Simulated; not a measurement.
**Run report: MnSi53, field-gradient calculation (part 3 of 3)**

Continued. System: MnSi53 (defect cell, 54 atoms in the cell). Method: DFT, PBE, plane waves, PAW, spin-polarised; cutoff 420 eV, 2×2×2 k-mesh, Fermi–Dirac smearing of 0.01 eV, collinear spins. The structure derives from an entry of the Crystallography Open Database.

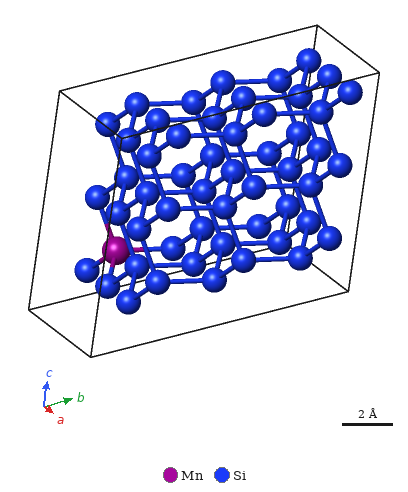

*The structure as given in the input (ball-and-stick view of the cell of the calculation, seen slightly off an axis). An atom can appear more than once, as a periodic image.*

## Output, continued
```
  k-point 2 ↑: bands = ["-74.0800", "-42.8442", "-42.8442", "-42.8442", "-5.1851", "-5.1244", "-4.7288", "-4.7100", "-4.7100", "-4.5416", "-3.3874", "-3.3841", "-3.3841", "-3.3745", "-3.3736", "-3.3320", "-3.3320", "-3.2969", "-3.1862", "-3.1838", "-3.1804", "-3.1804", "-3.1514", "-3.1514", "-3.1119", "-2.4505", "-1.5039", "-1.4947", "-1.4043", "-1.4043", "-1.4043", "-1.4009", "-1.3576", "-1.3359", "-1.3359", "-0.8146", "-0.3141", "-0.3135", "-0.3135", "-0.3126", "-0.2168", "-0.2168", "-0.2111", "0.0995", "0.6460", "0.6460", "0.6556", "0.6573", "0.6701", "0.7514", "0.7514", "1.7341", "2.5375", "2.5375", "2.5878", "2.5899", "2.6067", "2.6423", "2.6423", "2.6580", "2.6795", "2.6804", "2.6804", "2.6854", "2.7011", "2.7011", "2.7046", "2.7321", "2.9178", "2.9178", "2.9238", "3.0444", "3.4185", "3.4359", "3.4389", "3.4389", "3.4831", "3.4831", "3.6130", "3.6130", "3.6586", "3.7063", "3.7459", "3.8183", "3.8692", "3.8702", "3.8702", "3.9725", "3.9725", "3.9777", "4.0023", "4.0507", "4.1424", "4.1424", "4.2128", "4.3238", "4.3238", "4.3470", "4.4216", "4.5179", "4.5185", "4.5374", "4.5924", "4.5924", "4.8304", "4.8676", "4.8684", "4.8684", "5.1937", "5.1937", "5.4441", "5.4441", "5.7376", "5.8059", "5.9942", "6.7786", "6.7786", "7.1052", "7.1221", "8.0228", "8.0750", "8.3425", "8.3520", "8.3520", "8.3538", "8.3695", "8.3695", "8.7378", "8.7753", "9.0550", "9.0854", "9.0861", "9.0861", "9.0889", "9.0895", "9.0895", "9.1023", "9.1613", "9.2521", "9.2740", "9.2740", "9.2756", "9.3063", "9.3309", "9.3309", "9.3694", "9.3694", "9.6610", "9.7866", "9.8676", "9.8758", "9.9417", "9.9417", "10.0156", "10.0334", "10.0334", "10.0655", "10.0724", "10.0844", "10.0844", "10.1950", "10.2218", "10.2218", "10.2385", "10.2971", "10.4251", "10.4318", "10.4563", "10.4563", "10.4735"]
  k-point 2 ↓: bands = ["-71.0239", "-39.8467", "-39.8467", "-39.8467", "-5.1889", "-5.1264", "-4.7327", "-4.7139", "-4.7139", "-4.5419", "-3.3928", "-3.3863", "-3.3863", "-3.3762", "-3.3756", "-3.3386", "-3.3386", "-3.3004", "-3.1899", "-3.1877", "-3.1836", "-3.1836", "-3.1581", "-3.1581", "-3.1217", "-2.4461", "-1.5044", "-1.5013", "-1.4090", "-1.4060", "-1.4060", "-1.3993", "-1.3693", "-1.3467", "-1.3467", "-0.8113", "-0.3171", "-0.3151", "-0.3151", "-0.3113", "-0.2194", "-0.2190", "-0.2190", "0.1123", "0.6461", "0.6461", "0.6540", "0.6573", "0.6668", "0.7449", "0.7449", "1.8069", "2.5783", "2.5783", "2.5852", "2.6385", "2.6435", "2.6474", "2.6474", "2.6556", "2.6791", "2.6791", "2.6800", "2.7034", "2.7113", "2.7113", "2.7208", "2.7316", "2.9287", "2.9287", "2.9541", "3.0905", "3.4640", "3.4640", "3.5007", "3.5065", "3.5065", "3.5116", "3.6191", "3.6191", "3.6572", "3.7781", "3.9059", "3.9059", "3.9163", "3.9370", "3.9742", "3.9905", "3.9905", "4.0004", "4.0611", "4.1527", "4.1527", "4.2063", "4.5027", "4.5027", "4.5092", "4.5132", "4.5144", "4.5344", "4.5729", "4.8077", "4.8111", "4.8111", "5.0435", "5.0435", "5.3263", "5.3263", "5.7092", "5.7221", "5.7221", "5.7346", "6.7660", "6.8786", "7.2313", "7.3269", "7.3459", "7.5201", "7.5201", "8.0225", "8.0797", "8.3432", "8.3502", "8.3502", "8.3536", "8.3808", "8.3808", "8.8366", "8.9197", "9.0544", "9.0850", "9.0850", "9.0888", "9.0901", "9.0912", "9.0912", "9.1077", "9.1567", "9.2703", "9.2884", "9.2884", "9.3372", "9.3426", "9.3426", "9.3490", "9.4176", "9.4176", "9.7657", "9.8667", "9.8767", "9.8991", "9.9386", "9.9386", "10.0149", "10.0340", "10.0340", "10.0722", "10.0791", "10.0907", "10.0907", "10.1902", "10.2310", "10.2310", "10.3019", "10.3035", "10.4241", "10.4257", "10.4547", "10.4547", "10.4700"]
--- Löwdin populations: 54 sites ---
  site symbol       q [e]    m [muB]
     0     Mn     14.3642     3.1296
     1     Si      3.9591     0.0110
     2     Si      3.9591     0.0110
     3     Si      3.9591     0.0110
     4     Si      3.9592    -0.0063
     5     Si      3.9591     0.0110
     6     Si      3.9591     0.0110
     7     Si      3.9591     0.0110
     8     Si      3.9635    -0.0001
     9     Si      3.9591     0.0110
    10     Si      3.9592    -0.0063
    11     Si      3.9591     0.0110
    12     Si      3.9592    -0.0063
    13     Si      3.9592    -0.0063
    14     Si      3.9615    -0.0004
    15     Si      3.9591     0.0110
    16     Si      3.9615    -0.0004
    17     Si      3.9615    -0.0004
    18     Si      3.9591     0.0110
    19     Si      3.9591     0.0110
    20     Si      3.9635    -0.0001
    21     Si      3.9591     0.0110
    22     Si      3.9615    -0.0004
    23     Si      3.9615    -0.0004
    24     Si      3.9635    -0.0001
    25     Si      3.9615    -0.0004
    26     Si      3.9635    -0.0001
    27     Si      4.1342    -0.1175
    28     Si      4.1342    -0.1175
    29     Si      3.9514    -0.0057
    30     Si      4.1342    -0.1175
    31     Si      3.9607    -0.0021
    32     Si      3.9607    -0.0021
    33     Si      3.9514    -0.0057
    34     Si      3.9607    -0.0021
    35     Si      3.9514    -0.0057
    36     Si      4.1342    -0.1175
    37     Si      3.9607    -0.0021
    38     Si      3.9607    -0.0021
    39     Si      3.9607    -0.0021
    40     Si      3.9626     0.0001
    41     Si      3.9607    -0.0021
    42     Si      3.9607    -0.0021
    43     Si      3.9607    -0.0021
    44     Si      3.9617    -0.0031
    45     Si      3.9514    -0.0057
    46     Si      3.9607    -0.0021
    47     Si      3.9514    -0.0057
    48     Si      3.9607    -0.0021
    49     Si      3.9607    -0.0021
    50     Si      3.9617    -0.0031
    51     Si      3.9514    -0.0057
    52     Si      3.9617    -0.0031
    53     Si      3.9617    -0.0031
  spilling = 0.009180 (of n_electrons = 227.000000)
```

## File populations.tsv
```
# site	symbol	l	j	q_up	q_dn
# orbitals = lowdin
# n_electrons = 227.000000
# spilling = 0.009180
0	Mn	0_3S	-	0.998352	0.998522
0	Mn	0_4S	-	0.313409	0.266968
0	Mn	1_3P	-	2.992749	2.992782
0	Mn	2_3D	-	4.442391	1.358988
1	Si	0_3S	-	0.596368	0.591563
1	Si	1_3P	-	1.388697	1.382475
2	Si	0_3S	-	0.596368	0.591563
2	Si	1_3P	-	1.388697	1.382475
3	Si	0_3S	-	0.596368	0.591563
3	Si	1_3P	-	1.388697	1.382475
4	Si	0_3S	-	0.590176	0.589904
4	Si	1_3P	-	1.386266	1.392850
5	Si	0_3S	-	0.596368	0.591563
5	Si	1_3P	-	1.388697	1.382475
6	Si	0_3S	-	0.596368	0.591563
6	Si	1_3P	-	1.388697	1.382475
7	Si	0_3S	-	0.596368	0.591563
7	Si	1_3P	-	1.388697	1.382475
8	Si	0_3S	-	0.590437	0.590128
8	Si	1_3P	-	1.391265	1.391706
9	Si	0_3S	-	0.596368	0.591563
9	Si	1_3P	-	1.388697	1.382475
10	Si	0_3S	-	0.590176	0.589904
10	Si	1_3P	-	1.386266	1.392850
11	Si	0_3S	-	0.596368	0.591563
11	Si	1_3P	-	1.388697	1.382475
12	Si	0_3S	-	0.590176	0.589904
12	Si	1_3P	-	1.386266	1.392850
13	Si	0_3S	-	0.590176	0.589904
13	Si	1_3P	-	1.386266	1.392850
14	Si	0_3S	-	0.589962	0.589926
14	Si	1_3P	-	1.390605	1.391002
15	Si	0_3S	-	0.596368	0.591563
15	Si	1_3P	-	1.388697	1.382475
16	Si	0_3S	-	0.589962	0.589926
16	Si	1_3P	-	1.390605	1.391002
17	Si	0_3S	-	0.589962	0.589926
17	Si	1_3P	-	1.390605	1.391002
18	Si	0_3S	-	0.596368	0.591563
18	Si	1_3P	-	1.388697	1.382475
19	Si	0_3S	-	0.596368	0.591563
19	Si	1_3P	-	1.388697	1.382475
20	Si	0_3S	-	0.590437	0.590128
20	Si	1_3P	-	1.391265	1.391706
21	Si	0_3S	-	0.596368	0.591563
21	Si	1_3P	-	1.388697	1.382475
22	Si	0_3S	-	0.589962	0.589926
22	Si	1_3P	-	1.390605	1.391002
23	Si	0_3S	-	0.589962	0.589926
23	Si	1_3P	-	1.390605	1.391002
24	Si	0_3S	-	0.590437	0.590128
24	Si	1_3P	-	1.391265	1.391706
25	Si	0_3S	-	0.589962	0.589926
25	Si	1_3P	-	1.390605	1.391002
26	Si	0_3S	-	0.590437	0.590128
26	Si	1_3P	-	1.391265	1.391706
27	Si	0_3S	-	0.630379	0.641019
27	Si	1_3P	-	1.377944	1.484812
28	Si	0_3S	-	0.630379	0.641019
28	Si	1_3P	-	1.377944	1.484812
29	Si	0_3S	-	0.598115	0.592964
29	Si	1_3P	-	1.374725	1.385572
30	Si	0_3S	-	0.630379	0.641019
30	Si	1_3P	-	1.377944	1.484812
31	Si	0_3S	-	0.590290	0.590789
31	Si	1_3P	-	1.389005	1.390627
32	Si	0_3S	-	0.590290	0.590789
32	Si	1_3P	-	1.389005	1.390627
33	Si	0_3S	-	0.598115	0.592964
33	Si	1_3P	-	1.374725	1.385572
34	Si	0_3S	-	0.590290	0.590789
34	Si	1_3P	-	1.389005	1.390627
35	Si	0_3S	-	0.598115	0.592964
35	Si	1_3P	-	1.374725	1.385572
36	Si	0_3S	-	0.630379	0.641019
36	Si	1_3P	-	1.377944	1.484812
37	Si	0_3S	-	0.590290	0.590789
37	Si	1_3P	-	1.389005	1.390627
38	Si	0_3S	-	0.590290	0.590789
38	Si	1_3P	-	1.389005	1.390627
39	Si	0_3S	-	0.590290	0.590789
39	Si	1_3P	-	1.389005	1.390627
40	Si	0_3S	-	0.590151	0.589927
40	Si	1_3P	-	1.391217	1.391330
41	Si	0_3S	-	0.590290	0.590789
41	Si	1_3P	-	1.389005	1.390627
42	Si	0_3S	-	0.590290	0.590789
42	Si	1_3P	-	1.389005	1.390627
43	Si	0_3S	-	0.590290	0.590789
43	Si	1_3P	-	1.389005	1.390627
44	Si	0_3S	-	0.590185	0.590017
44	Si	1_3P	-	1.389124	1.392363
45	Si	0_3S	-	0.598115	0.592964
45	Si	1_3P	-	1.374725	1.385572
46	Si	0_3S	-	0.590290	0.590789
46	Si	1_3P	-	1.389005	1.390627
47	Si	0_3S	-	0.598115	0.592964
47	Si	1_3P	-	1.374725	1.385572
48	Si	0_3S	-	0.590290	0.590789
48	Si	1_3P	-	1.389005	1.390627
49	Si	0_3S	-	0.590290	0.590789
49	Si	1_3P	-	1.389005	1.390627
50	Si	0_3S	-	0.590185	0.590017
50	Si	1_3P	-	1.389124	1.392363
51	Si	0_3S	-	0.598115	0.592964
51	Si	1_3P	-	1.374725	1.385572
52	Si	0_3S	-	0.590185	0.590017
52	Si	1_3P	-	1.389124	1.392363
53	Si	0_3S	-	0.590185	0.590017
53	Si	1_3P	-	1.389124	1.392363
```

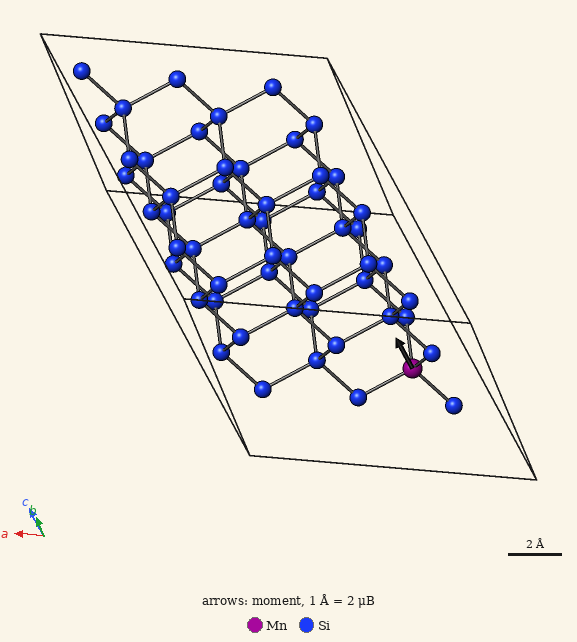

*Magnetic moments of the sites as black arrows (ball-and-stick view of the cell of the calculation, seen at an oblique angle); small moments hardly show. The run is collinear, so the axis drawn is arbitrary.*

Site moments: Mn1 (2.70 μB); Si28, Si29, Si31, Si37 (−0.05 μB). They are counted near the atoms and needn't add up to the moment of the cell. Atoms are counted from 1 in the order of the input.

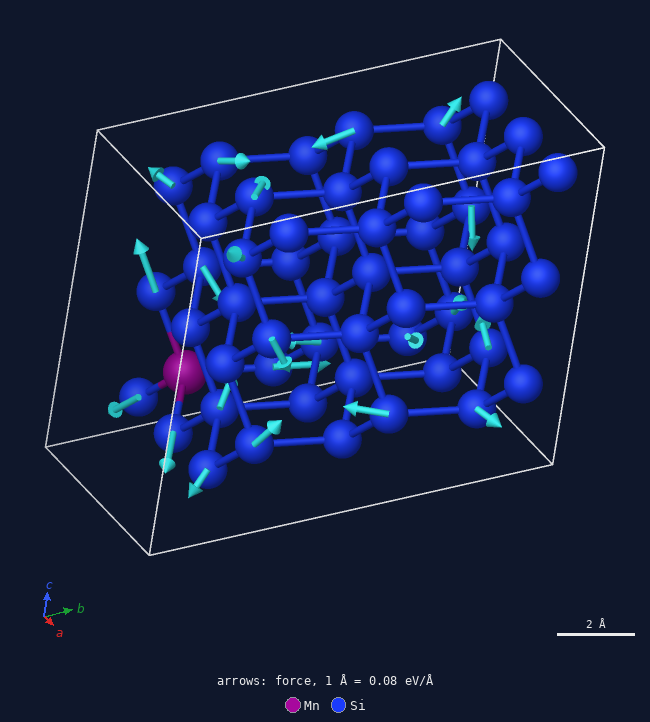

*Forces on the atoms as teal arrows (ball-and-stick view of the cell of the calculation, seen slightly off an axis); the smallest are left out.*

The largest act on Si28, Si29, Si31, Si37 (0.12 eV/Å); Si2, Si3, Si4, Si6, Si7, Si8 and 6 more (0.10 eV/Å); Si30, Si34, Si36, Si46, Si48, Si52 (0.07 eV/Å). Atoms are counted from 1 in the order of the input and aren't labelled in the picture. The geometry is not a stationary point of this energy.

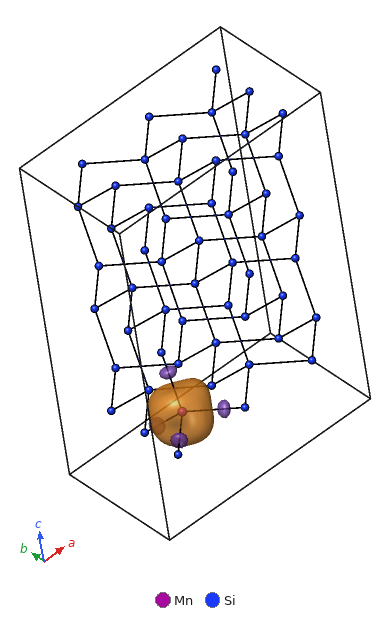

*Isosurfaces of the magnetisation density (up minus down) at +0.05 (orange) and −0.05 e/Å³ (purple), seen slightly off an axis. Sticks mark near contacts. The outline is the calculation cell.*

The largest spin moments sit on Mn: +2.7 μB in one cell of 54 atoms: a single local moment. The cell of the calculation (54 atoms) carries 2.8 μB net. In a PAW calculation such maps are meaningful between the atoms, not at the nuclei.

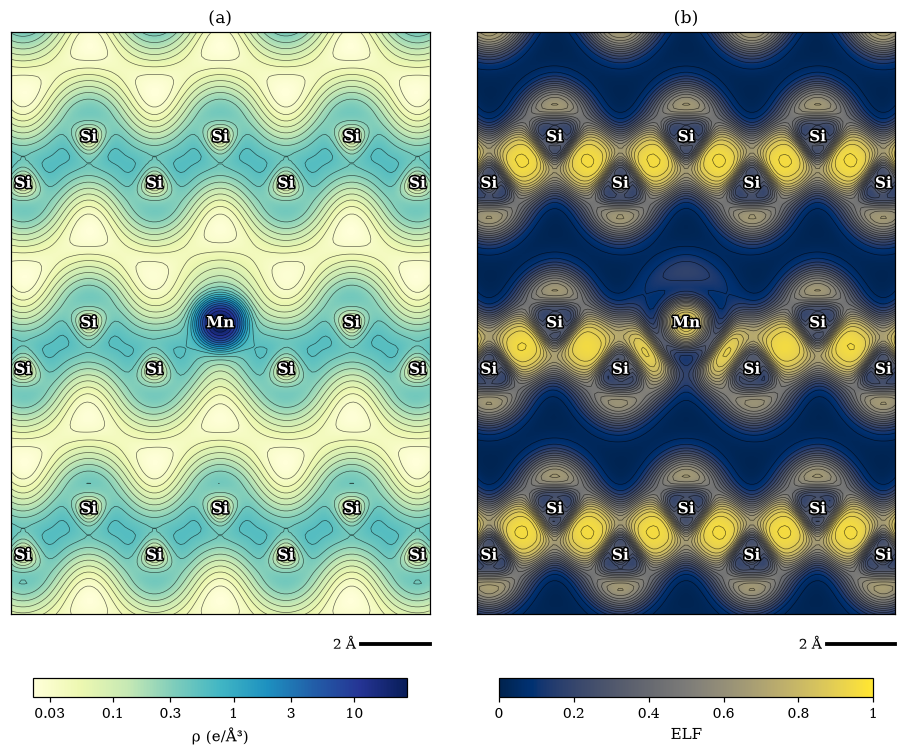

*(a) valence charge density (pseudo); (b) electron localisation function on the (011̄) plane of the calculation cell.*

Si–Si (2.35 Å): ρ is about 0.57 e/Å³ halfway, a local maximum along the line; the ELF peaks at about 0.95 between the atoms, as expected for localised, shared-pair bonding. Mn–Si (2.35 Å): ρ is about 0.54 e/Å³ halfway; the ELF is about 0.70 at the midpoint. Away from the nuclei the density in this plane falls to 0.02 e/Å³ at its lowest. The strong features right at Mn lie inside the PAW spheres (semicore, d or f shells) and say nothing about bonding.

## Summary

```json
{"quantity": "outcome", "value": "converged"}
{"quantity": "electrons treated", "value": "227"}
{"quantity": "free energy", "value": "−37594.0499 eV"}
{"quantity": "Fermi energy", "value": "6.677 eV"}
{"quantity": "net moment of the cell", "value": "2.75 μB"}
{"quantity": "integrated absolute moment", "value": "3.80 μB"}
{"quantity": "pressure", "value": "2.29 GPa"}
{"quantity": "field gradient V_zz (10²¹ V/m²)", "value": "Mn 0.0000, Si 0.72, Si 0.72, Si 0.72, Si −0.0103, Si 0.72, Si 0.72, Si 0.72 (the first 8 of 54 sites)"}
{"quantity": "largest force (length of the vector)", "value": "0.124 eV/Å"}
{"quantity": "hardware", "value": "4 threads of Arm Neoverse V1, 24 GiB of memory available, shared host"}
{"quantity": "wall time", "value": "45 s (CPU time 2.9 min)"}
{"quantity": "peak memory", "value": "4 GiB"}
```

Settings noted for this run: scf.lower_state_search = "off", total_charge = 0.
